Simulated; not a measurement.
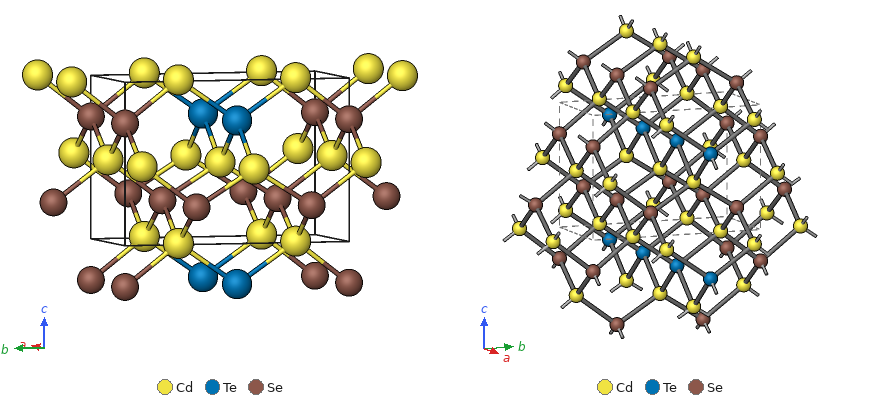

Left: the structure. Right: its underlying net. Nodes are coloured by element. Edges to nodes outside the piece are drawn as stubs.

System Cd4TeSe3 (space group Pmm2, No. 25); source of the atomic positions: the input geometry of an electronic-structure calculation (not necessarily at equilibrium).

Bonds are taken as Cd–Se below 3 Å and Cd–Te below 3.2 Å; no other contact counts. The graph is simplified in the usual way: terminal and isolated atoms are pruned, two-connected atoms become edges.

The result is a uninodal 4-connected, three-periodic net: Cd, Te and Se are 4-connected nodes. It is the dia net, known from diamond, zinc blende and cristobalite. It is a single net, without interpenetration.

```
         node  links  point symbol  coordination sequence
Cd, Te and Se      4            6⁶          4 12 24 42 64
```

Time and hardware: the PBE single point behind this (16 atoms in its input) took 10 s (wall time) on 4 threads of Arm Neoverse V2. The host was shared, and the program was a development build.
